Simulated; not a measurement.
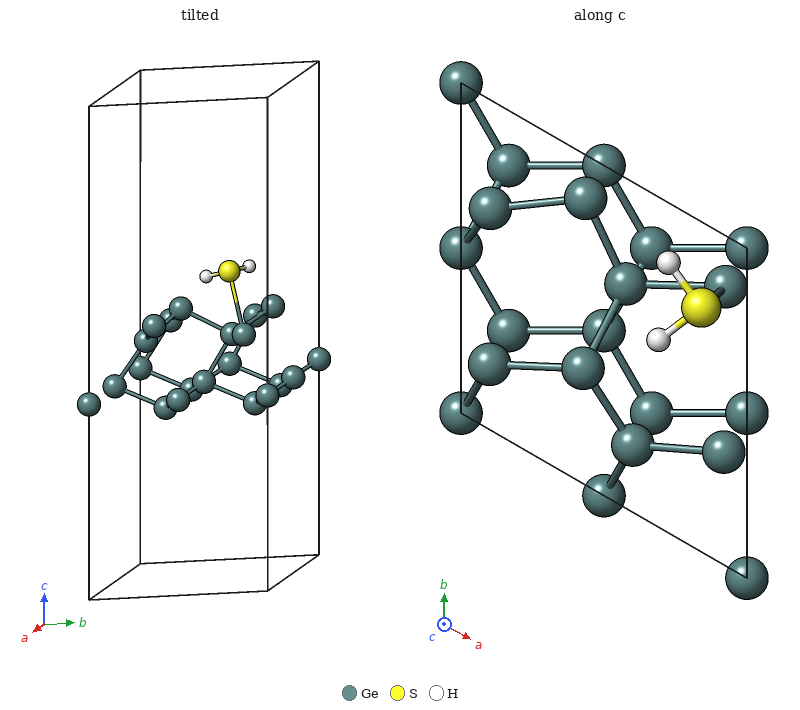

The image is a ball-and-stick drawing of a crystal, viewed slightly off an axis and along the c axis. Atoms at the boundary of the simulation cell (the box) are drawn once for each face, edge or corner they touch. Cell: a = 8.060 Å, b = 8.060 Å, c = 22.113 Å, α = 90.00°, β = 90.00°, γ = 120.00°.

The formula is Ge16H2S. It has 19 atoms to the cell (16 Ge, 2 H, 1 S).

The model was built from a structure based on an entry of the Crystallography Open Database, from which, or from its relaxed cell, a slab was cut and an adsorbate added. The atoms were relaxed in a fixed cell with DFT PBE+D3(BJ), scalar-relativistic, plane waves, PAW, but for eight held in place.

Run time: the PBE+D3(BJ) relaxation behind this (19 atoms in its input) took 8.2 min on 4 threads of Intel Xeon 6975P-C (Granite Rapids), with a peak memory of 3.4 GiB. The host was shared, and the program was a development build.
